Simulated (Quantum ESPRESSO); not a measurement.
System: Ge (space group I4_1/amd).

How it was computed, with Quantum ESPRESSO 7.5: plane-wave DFT, no spin polarisation; energies at scaled volumes of the given cell, shape and fractions fixed, counted from the fit's minimum, third-order Birch-Murnaghan fit. All runs: no spin polarisation.

k mesh 11×11×11; occupations Fermi–Dirac; smearing width 0.05 eV.

Settings that differ: PBE: density cutoff 5990 eV, wave cutoff 748 eV, potentials SSSP-1.3-efficiency-PBE; LDA: density cutoff 4240 eV, wave cutoff 1060 eV, potentials PseudoDojo-0.4.1-SR-LDA-standard.

Describe the result: the energy against volume, with one curve for each functional. The cases: PBE; LDA.

The fitted equilibrium volumes, smallest first, are LDA 17.930, PBE 19.317 Å³/atom. The fitted bulk moduli, smallest first, are PBE 68.7, LDA 82.5 GPa.

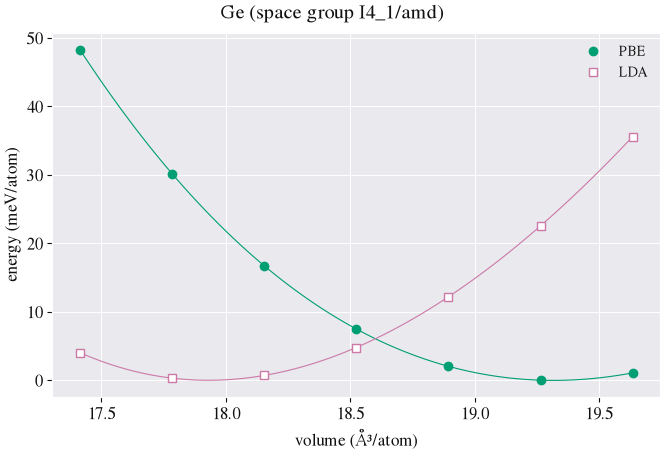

Caveats: the atomic fractions, and in a volume scan the shape, are frozen while scaling, which makes layered, chain and framework solids too stiff.

Time and hardware: 16 timed runs behind this (inputs of 2 atoms) needed 42 s to 16 min of wall time each (median 2 min), on 1 to 2 threads or MPI ranks of Arm Neoverse V1 or Intel Xeon Platinum 8375C (Ice Lake). The hosts were shared with other jobs.
